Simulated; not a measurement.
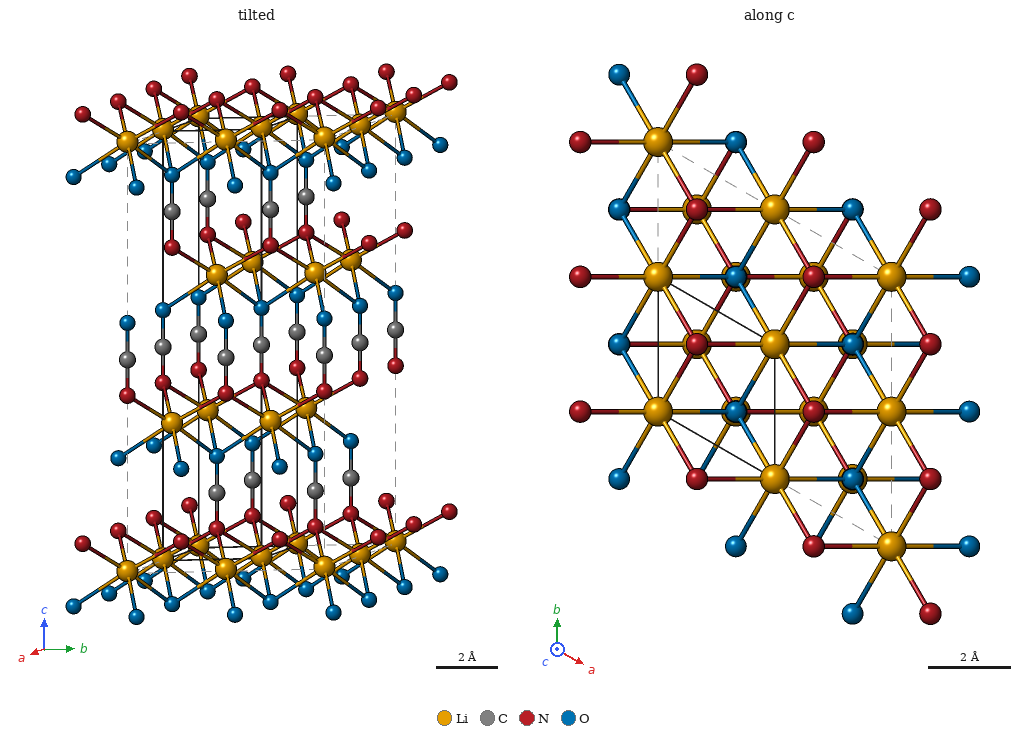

Drawn in the ball-and-stick manner and seen slightly off an axis and along the c axis. Solid lines give the conventional unit cell, repeated here 2×2×1 times. Some atoms of the next cells are drawn as well. Cell: a = 3.288 Å, b = 3.288 Å, c = 14.286 Å, α = 90.00°, β = 90.00°, γ = 120.00°.

What structure is drawn here?

The formula is LiCNO. Its lattice is rhombohedral (trigonal R), its space group R3m (No. 160). In the cell are 3 Li, 3 C, 3 N, 3 O, which makes 3 formula units. The neighbours of Li are three N and three O in a distorted octahedral arrangement (about 2.2 Å to N, 2.3 Å to O). C is coordinated by one N and one O in a linear arrangement (about 1.2 Å to N, 1.2 Å to O). Each N atom is coordinated by three Li and one C in a distorted tetrahedral arrangement (about 2.2 Å to Li, 1.2 Å to C). The coordination shell of O holds three Li and one C (about 2.3 Å to Li, 1.2 Å to C). With all bonds counted the structure is a three-dimensional framework. Leaving out the bonds to Li, what remains is separate CNO groups.

The model was built from a structure listed in the Materials Project. Earlier steps of the study may have refined or changed the cell and positions. It was the input of a calculation with the program.

A run of the PBE single point behind this (4 atoms in its input) took 0.65 s (wall time) on 4 threads of Intel Xeon Platinum 8559C (Emerald Rapids), with a peak memory of 0.37 GiB. Launch command: `dft run input.yaml --threads 4 --pin off --max-ram 5120MiB --backend cpu --events-out ev --progress --plain --runs-dir out`. The host was shared, and the program was a development build.
